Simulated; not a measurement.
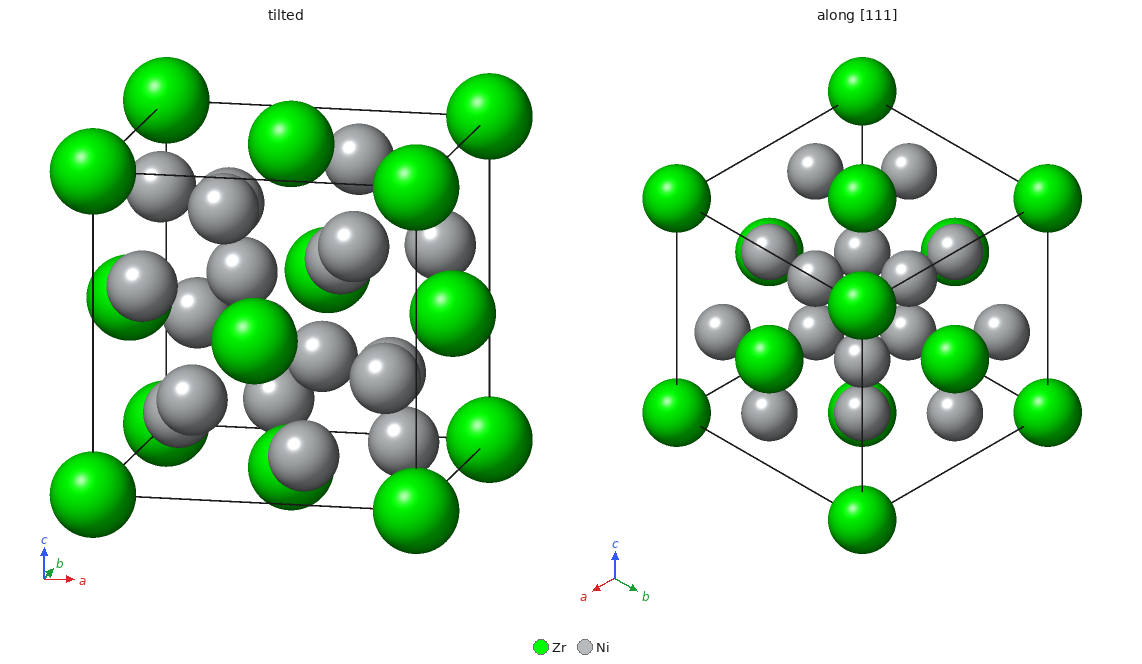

Structure drawing (spheres-only), viewed slightly off an axis and along [111]. Lines trace the edges of the conventional unit cell.

What structure is drawn here?

Its composition is ZrNi5. The atoms follow space group F-43m (No. 216); the Bravais lattice is face-centred cubic. One cell contains 4 Zr, 20 Ni, 24 atoms in all. Each Zr is bonded to 16 Ni.

It derives from a structure as deposited in the Crystallography Open Database. Earlier steps of the study may have refined or changed the cell and positions. The program was used for an electronic-structure calculation on it.

Cost: the run behind this (6 atoms in its input, 2 SCF iterations) took 4.3 min on one thread (processor not recorded). The program was a development build.
